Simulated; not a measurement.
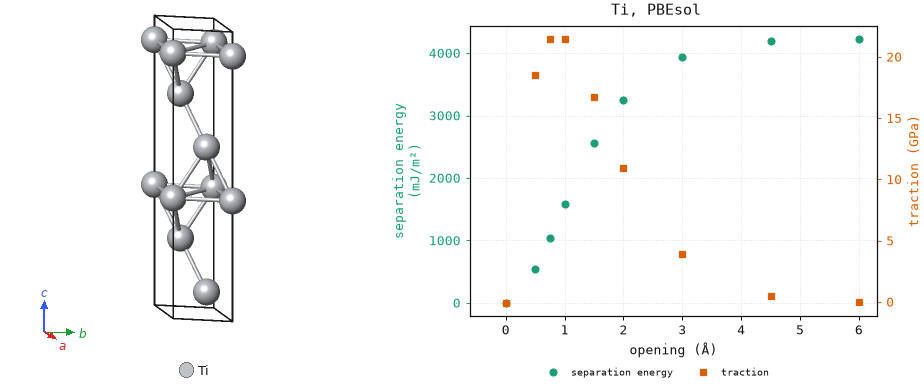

The plot gives the computed separation energy and traction against opening for Ti, space group Fm-3m (No. 225). The cell is drawn beside the plot.

Structure:
```
CELL_PARAMETERS angstrom
2.02792 -2.02792 0.00000
2.02792 0.00000 -2.02792
8.11168 8.11168 8.11168
ATOMIC_POSITIONS crystal
Ti 0.66667 0.66667 0.08332
Ti 0.00000 0.00000 0.91665
Ti 0.33333 0.33333 0.24998
Ti 0.66667 0.66667 0.58332
Ti 0.00000 0.00000 0.41665
Ti 0.33333 0.33333 0.74998
```

Calculation: rigid opening of a crystal across a plane by lengthening cell vector c along the normal, one cut a cell, unrelaxed, by plane-wave density functional theory with PAW datasets, free energies less that of the undisturbed cell; scalar-relativistic. Level: PBEsol, no spin polarisation.

wave cutoff 420 eV; k mesh 23×23×5; occupations Gaussian; smearing width 0.15 eV; k shift (0, 0, 0) (mesh steps); start relaxed; height of the cut 0 (fraction of cell vector c).

The points at opening −0.30 Å, −0.15 Å and 0.25 Å are left out of the plot. What values does the calculation give there?

| opening (Å) | separation energy (mJ/m²) | traction (GPa) |
| --- | --- | --- |
| −0.30 | 395.6 | −30.91 |
| −0.15 | 82.6 | −12.01 |
| 0.25 | 151.8 | 11.53 |

Timing: 12 of the runs behind this (PBEsol single point; inputs of 6 atoms) took 26 to 55 s of wall time each (median 33 s), on 2 threads of Arm Neoverse V2. Launch command: `dft run input.yaml --threads 2 --pin off --max-ram 5120MiB --backend cpu --events-out ev --progress --plain --runs-dir out`. The hosts were shared, so the times are rough. The program was a development build.
